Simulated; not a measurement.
System: BaAs₂Rh₂, space group I4/mmm (No. 139).

Input file:
```
crystal:
  lattice:
    - [-2.0182987587, 2.0182987587, 6.3555254333]
    - [2.0182987587, -2.0182987587, 6.3555254333]
    - [2.0182987587, 2.0182987587, -6.3555254333]
  atoms:
    - { symbol: Ba, position: [0.0, 0.0, 0.0] }
    - { symbol: As, position: [0.357204042, 0.357204042, 0.0] }
    - { symbol: As, position: [0.642795958, 0.642795958, 0.0] }
    - { symbol: Rh, position: [0.75, 0.25, 0.5] }
    - { symbol: Rh, position: [0.25, 0.75, 0.5] }
basis:
  ecutwfc: 420
kpoints:
  mp_grid: { grid: [12, 12, 12] }
hamiltonian:
  xc: pbesol
scf:
  occupations: { method: fermi_dirac, width: 0.15 }
output:
  eigenvalues: true
phonons:
  method: dfpt
  eigenvectors: true
```

Command:
```bash
dft run input.yaml --threads 2 --pin off --max-ram 7168MiB --backend cpu --events-out ev --progress --plain --runs-dir out
```

Computed with an electronic-structure code: harmonic phonon frequencies at the zone centre with atoms at rest in the given cell, without the long-range term of polar modes, the three translations left out, imaginary frequencies are negative; plane waves with PAW datasets, Γ-centred k mesh. Level: PBEsol, no spin polarisation.

wave cutoff 420 eV; k mesh 12×12×12; occupations Fermi–Dirac; smearing width 0.15 eV; pressure 0 GPa; phonon method linear response.

Predict the zone-centre optical phonon frequencies (the three acoustic modes are left out).

No frequency is imaginary, so the structure is stable to these displacements (zone-boundary modes weren't tested here). The highest mode lies at 249.6 cm⁻¹. The optical modes lie at 82.1 (×2), 97.3, 132.4 (×2), 155.2, 227.8 (×2), 228.5, 233.6, 249.6 (×2) cm⁻¹.

| frequency (cm⁻¹) |
| --- |
| 82.1 |
| 82.1 |
| 97.3 |
| 132.4 |
| 132.4 |
| 155.2 |
| 227.8 |
| 227.8 |
| 228.5 |
| 233.6 |
| 249.6 |
| 249.6 |

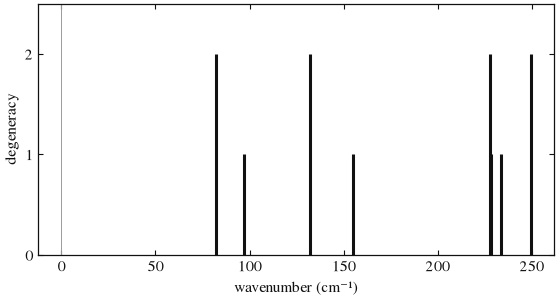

Limits of the calculation: metal sensitive to the k mesh.

The PBEsol phonon run behind this took 15 min of wall time on 2 threads of Arm Neoverse V1, with a peak memory of 4.2 GiB. The host was shared, and the program was a development build.
